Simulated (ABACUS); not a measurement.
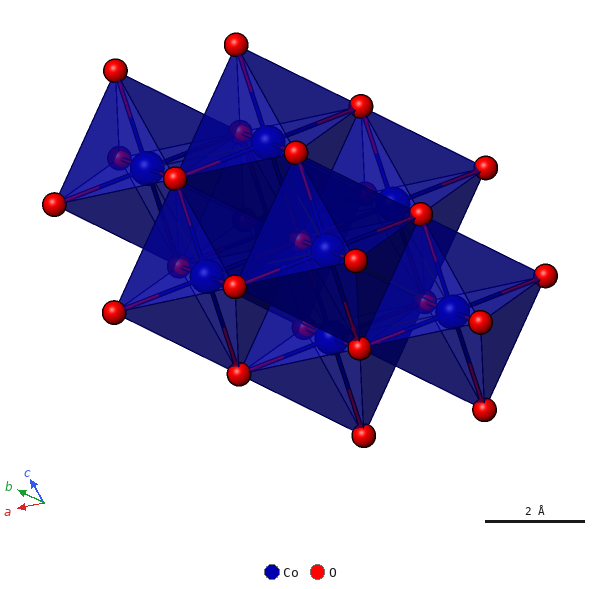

Figure 1. The structure as given in the input (polyhedral view of the reduced cell, seen at an oblique angle; polyhedra are completed across the faces of the cell). An atom can appear more than once, as a periodic image.

# Geometry relaxation, with input and output: CoO (part 1 of 3)

System: CoO (C2/m, 2 atoms in the cell).
Method: Kohn-Sham DFT of a periodic cell, PBE, PseudoDojo NC SR 0.4.1 PBE standard, spin-polarised (ABACUS 3.10.1).

The structure derives from a Materials Project entry. It belongs to a series of runs on one base structure; here: strain_along_c = -0.03.

Input file:
```
INPUT_PARAMETERS
suffix              CoO
calculation         relax
basis_type          lcao
pseudo_dir          ./
orbital_dir         ./
symmetry            1
dft_functional      pbe
ecutwfc             100
pseudo_rcut         7
nspin               2
nbands              17
ks_solver           genelpa
smearing_method     fd
smearing_sigma      0.00367493
scf_thr             1e-07
scf_nmax            100
mixing_type         broyden
mixing_beta         0.4
cal_force           1
cal_stress          1
out_mul             1
relax_nmax          60
force_thr_ev        0.005
relax_method        cg
out_stru            1
```

File STRU:
```
ATOMIC_SPECIES
Co 58.9332 Co.upf
O 15.9990 O.upf

NUMERICAL_ORBITAL
Co_confined-atom_7au_3s2p2d1f.orb
O_confined-atom_6au_2s2p1d.orb

LATTICE_CONSTANT
1.8897261246

LATTICE_VECTORS
1.5054695445 0.8949955453 2.4036974219
-1.5054695445 0.8949955453 2.4036974219
0.0000000000 -1.6862154988 2.3667290990

ATOMIC_POSITIONS
Direct

Co
0.0
1
0.0000000000 0.0000000000 0.0000000000 1 1 1 mag 2

O
0.0
1
0.5000000000 0.5000000000 0.5000000000 1 1 1 mag 0
```

File KPT:
```
K_POINTS
0
Gamma
8 8 8 0 0 0
```

Run as:
```bash
OMP_NUM_THREADS=1 mpirun -np 4 abacus > log
```

Log:
```
ABACUS v3.10.1

               Atomic-orbital Based Ab-initio Computation at UStc

 ------------------------------------------------------------------------------------

 READING GENERAL INFORMATION
                           global_out_dir = OUT.CoO/
                           global_in_card = INPUT
                               pseudo_dir = ./
                              orbital_dir = ./
                                    DSIZE = 4
                                    GSIZE = 1

 READING UNITCELL INFORMATION
                                    ntype = 2
                  lattice constant (Bohr) = 1.88973
              lattice constant (Angstrom) = 1

 READING ATOM TYPE 1
                               atom label = Co
                      L=0, number of zeta = 3
                      L=1, number of zeta = 2
                      L=2, number of zeta = 2
                      L=3, number of zeta = 1
             number of atom for this type = 1
               magnetization of element 1 = 2

 READING ATOM TYPE 2
                               atom label = O
                      L=0, number of zeta = 2
                      L=1, number of zeta = 2
                      L=2, number of zeta = 1
             number of atom for this type = 1
               magnetization of element 2 = 0

                        TOTAL ATOM NUMBER = 2
DIRECT COORDINATES
    atom                   x                   y                   z     mag                  vx                  vy                  vz
taud_Co1            0.0000000000        0.0000000000        0.0000000000  2.0000        0.0000000000        0.0000000000        0.0000000000
taud_O1            0.5000000000        0.5000000000        0.5000000000  0.0000        0.0000000000        0.0000000000        0.0000000000

                          Volume (Bohr^3) = 125.395
                             Volume (A^3) = 18.5816

 Lattice vectors: (Cartesian coordinate: in unit of a_0)
             +1.50547           +0.894996             +2.4037
             -1.50547           +0.894996             +2.4037
                   +0            -1.68622            +2.36673
 Reciprocal vectors: (Cartesian coordinate: in unit of 2 pi/a_0)
            +0.332122           +0.191751           +0.136616
            -0.332122           +0.191751           +0.136616
                   +0           -0.389492           +0.145024
 The esolver type has been set to : ksdft_lcao

                PAO radial cut off (Bohr) = 7

 Read in pseudopotential file is Co.upf
                     pseudopotential type = NC
          exchange-correlation functional = PBE
                 nonlocal core correction = 1
                        valence electrons = 17
                                     lmax = 2
                           number of zeta = 4
                     number of projectors = 6
                           L of projector = 0
                           L of projector = 0
                           L of projector = 1
                           L of projector = 1
                           L of projector = 2
                           L of projector = 2
                PAO radial cut off (Bohr) = 7

 Read in pseudopotential file is O.upf
                     pseudopotential type = NC
          exchange-correlation functional = PBE
                 nonlocal core correction = 1
                        valence electrons = 6
                                     lmax = 2
                           number of zeta = 2
                     number of projectors = 5
                           L of projector = 0
                           L of projector = 0
                           L of projector = 1
                           L of projector = 1
                           L of projector = 2
     initial pseudo atomic orbital number = 14
 The readin total magnetization is 2

 SETUP THE ELECTRONS NUMBER
            electron number of element Co = 17
      total electron number of element Co = 17
             electron number of element O = 6
       total electron number of element O = 6
            AUTOSET number of electrons:  = 23
                           occupied bands = 12
                                   NLOCAL = 39
                                   NBANDS = 17
                                   NBANDS = 17
                                   NLOCAL = 39

%%%%%%%%%%%%%%%%%%%%%%%%%%%%%%%%%%%%%%%%%%%%%%%%%%%%%%%%%%%%%%%%%%%%%%%%%%%%%%%%%%%%%%%%%%%%%%%%%%%%%%%%%%
 Warning: the number of valence electrons in pseudopotential > 9 for Co: [Ar] 3d7 4s2
 Pseudopotentials with additional electrons can yield (more) accurate outcomes, but may be less efficient.
 If you're confident that your chosen pseudopotential is appropriate, you can safely ignore this warning.
%%%%%%%%%%%%%%%%%%%%%%%%%%%%%%%%%%%%%%%%%%%%%%%%%%%%%%%%%%%%%%%%%%%%%%%%%%%%%%%%%%%%%%%%%%%%%%%%%%%%%%%%%%

 SETUP THE PLANE WAVE BASIS
 energy cutoff for charge/potential (unit:Ry) = 400
            fft grid for charge/potential = [ 36, 36, 36 ]
                        fft grid division = [ 3, 3, 3 ]
        big fft grid for charge/potential = [ 12, 12, 12 ]
                                     nbxx = 432
                                     nrxx = 11664

 SETUP PLANE WAVES FOR CHARGE/POTENTIAL
                    number of plane waves = 16913
                         number of sticks = 873

 PARALLEL PW FOR CHARGE/POTENTIAL
     PROC   COLUMNS(POT)             PW
        1            218           4228
        2            218           4228
        3            218           4228
        4            219           4229
 --------------- sum -------------------
        4            873          16913
                            number of |g| = 2753
                                  max |g| = 36.1799
                                  min |g| = 0.165738

----------- Double Check Mixing Parameters Begin ------------
mixing_type: broyden
mixing_beta: 0.4
mixing_gg0: 1
mixing_gg0_min: 0.1
mixing_beta_mag: 1.6
mixing_gg0_mag: 0
mixing_ndim: 8
----------- Double Check Mixing Parameters End ------------

 LATTICE VECTORS: (CARTESIAN COORDINATE: IN UNIT OF A0)
             +1.50547           +0.894996             +2.4037
             -1.50547           +0.894996             +2.4037
                   +0            -1.68622            +2.36673
                       right hand lattice = 1
                                   NORM_A = 2.97409
                                   NORM_B = 2.97409
                                   NORM_C = 2.90598
                           ALPHA (DEGREE) = 61.078
                           BETA  (DEGREE) = 61.078
                           GAMMA (DEGREE) = 60.8214

 The lattice vectors have been changed (STRU_SIMPLE.cif)

(for optimal symmetric configuration:)
                             BRAVAIS TYPE = 13
                     BRAVAIS LATTICE NAME = 13. Monoclinic A (base-center)
                                    ibrav = 13
                                    IBRAV = 13
                                  BRAVAIS = BASE CENTERED MONOLINIC CELL
                       LATTICE CONSTANT A = 5.12983
                                B/A RATIO = 0.586948
                                C/A RATIO = 2.36465
                                COS(BETA) = -0.980131
Original cell was already a primitive cell.
                        ROTATION MATRICES = 4
              PURE POINT GROUP OPERATIONS = 4
                   SPACE GROUP OPERATIONS = 4
                                       C2 = 1
                                       C3 = 0
                                       C4 = 0
                                       C6 = 0
                                       S1 = 1
                                       S3 = 0
                                       S4 = 0
                                       S6 = 0
                              POINT GROUP = C_2h
                                       C2 = 1
                                       C3 = 0
                                       C4 = 0
                                       C6 = 0
                                       S1 = 1
                                       S3 = 0
                                       S4 = 0
                                       S6 = 0
               POINT GROUP IN SPACE GROUP = C_2h

 SETUP K-POINTS
                                    nspin = 2
                   Input type of k points = Monkhorst-Pack(Gamma)
                                   nkstot = 512
                       right hand lattice = 1
(for reciprocal lattice: )
                             BRAVAIS TYPE = 13
                     BRAVAIS LATTICE NAME = 13. Monoclinic A (base-center)
                                    ibrav = 13
                       right hand lattice = 1
(for k-lattice: )
                             BRAVAIS TYPE = 13
                     BRAVAIS LATTICE NAME = 13. Monoclinic A (base-center)
                                    ibrav = 13
                       right hand lattice = 1
                        ROTATION MATRICES = 4
                               nkstot_ibz = 150
K-POINTS REDUCTION ACCORDING TO SYMMETRY
     IBZ    DIRECT_X    DIRECT_Y    DIRECT_Z  WEIGHT  ibz2bz
       1  0.00000000  0.00000000  0.00000000  0.0020       0
       2  0.12500000  0.00000000  0.00000000  0.0078       1
       3  0.25000000  0.00000000  0.00000000  0.0078       2
       4  0.37500000  0.00000000  0.00000000  0.0078       3
       5  0.50000000  0.00000000  0.00000000  0.0039       4
       6  0.12500000  0.12500000  0.00000000  0.0039       9
       7  0.25000000  0.12500000  0.00000000  0.0078      10
       8  0.37500000  0.12500000  0.00000000  0.0078      11
       9  0.50000000  0.12500000  0.00000000  0.0078      12
      10 -0.12500000  0.37500000  0.00000000  0.0078      13
      11 -0.12500000  0.25000000  0.00000000  0.0078      14
      12 -0.12500000  0.12500000  0.00000000  0.0039      15
      13  0.25000000  0.25000000  0.00000000  0.0039      18
      14  0.37500000  0.25000000  0.00000000  0.0078      19
      15  0.50000000  0.25000000  0.00000000  0.0078      20
      16 -0.25000000  0.37500000  0.00000000  0.0078      21
      17 -0.25000000  0.25000000  0.00000000  0.0039      22
      18  0.37500000  0.37500000  0.00000000  0.0039      27
      19  0.50000000  0.37500000  0.00000000  0.0078      28
      20 -0.37500000  0.37500000  0.00000000  0.0039      29
      21  0.50000000  0.50000000  0.00000000  0.0020      36
      22  0.00000000  0.00000000  0.12500000  0.0039      64
      23  0.12500000  0.00000000  0.12500000  0.0078      65
      24  0.25000000  0.00000000  0.12500000  0.0078      66
      25  0.37500000  0.00000000  0.12500000  0.0078      67
      26  0.50000000  0.00000000  0.12500000  0.0078      68
      27  0.37500000  0.00000000 -0.12500000  0.0078      69
      28  0.25000000  0.00000000 -0.12500000  0.0078      70
      29 -0.12500000  0.00000000  0.12500000  0.0078      71
      30  0.12500000  0.12500000  0.12500000  0.0039      73
[... 120 further k points ...]

                               nkstot now = 150
[... K-POINTS DIRECT COORDINATES: 150 rows ...]

           k-point number in this process = 150
       minimum distributed K point number = 150
[... stars of the k points ...]
                             nks(nspin=2) = 300
                          nkstot(nspin=2) = 300

[... K-POINTS CARTESIAN COORDINATES: 300 rows ...]

[... K-POINTS DIRECT COORDINATES: 300 rows ...]

 SETUP PLANE WAVES FOR WAVE FUNCTIONS
     energy cutoff for wavefunc (unit:Ry) = 100
              fft grid for wave functions = [ 36, 36, 36 ]
                    number of plane waves = 2859
                         number of sticks = 263

 PARALLEL PW FOR WAVE FUNCTIONS
     PROC   COLUMNS(POT)             PW
        1             66            716
        2             66            714
        3             66            714
        4             65            715
 --------------- sum -------------------
        4            263           2859

 SET NONLOCAL PSEUDOPOTENTIAL PROJECTORS
 SET NONLOCAL PSEUDOPOTENTIAL PROJECTORS
 max number of nonlocal projetors among all species is 6

 -------------------------------------------
 STEP OF RELAXATION : 1
 -------------------------------------------

 SETUP SEARCHING RADIUS FOR PROGRAM TO SEARCH ADJACENT ATOMS
                  longest orb rcut (Bohr) = 7
   longest nonlocal projector rcut (Bohr) = 1.7
                     search radius (Bohr) = 17.4
              searching radius is (Bohr)) = 17.4
         searching radius unit is (Bohr)) = 1.89
                         PeriodicBoundary = 1
                        Radius(unit:lat0) = 9.21
                                   glayer = [ 5, 5, 5 ]
                             glayer_minus = [ 4, 4, 4 ]
```
